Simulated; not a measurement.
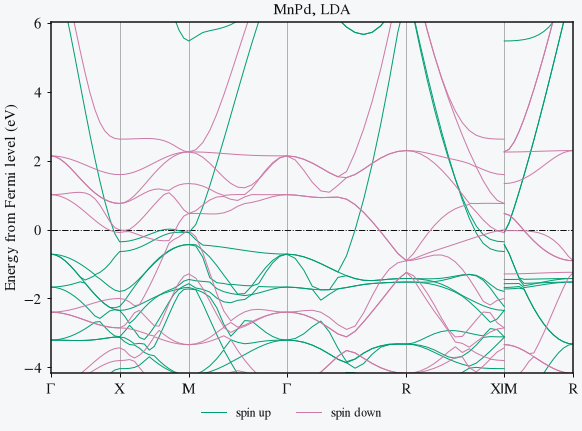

Band structure. Energies are counted from the Fermi level.

Which Bravais lattice do the labels of the path belong to?

A simple cubic lattice: the path Γ–X–M–Γ–R–X|M–R runs through the special points of its Brillouin zone.

Structure: CsCl-type MnPd, space group Pm-3m, 2 atoms in the cell; cubic a = 3.110 Å.

LDA, built-in PAW, collinear spin, ferromagnetic start, no spin-orbit coupling, 9×9×9 k mesh, 420 eV cutoff, Fermi-Dirac smearing of 0.05 eV.

Is there a gap at the Fermi level?

A metal: bands cross the Fermi level along this path.

The run ends ferromagnetic, with 4.31 μB a cell. The magnetic state is the one that this start led to; another may lie lower. The PAW data sets were made with another functional. The cell is at −12 GPa in this functional. The cell comes from a database of computed structures, and whether it is the stable form of this composition wasn't checked. Bands are joined in order of energy, so crossings between the computed points show as kinks or gaps.

The LDA band structure behind this (2 atoms in its input) took 4.5 s (wall time) on 2 threads of Arm Neoverse V1, with a peak memory of 0.32 GiB. The host was shared, so the time is rough. The program was a development build.
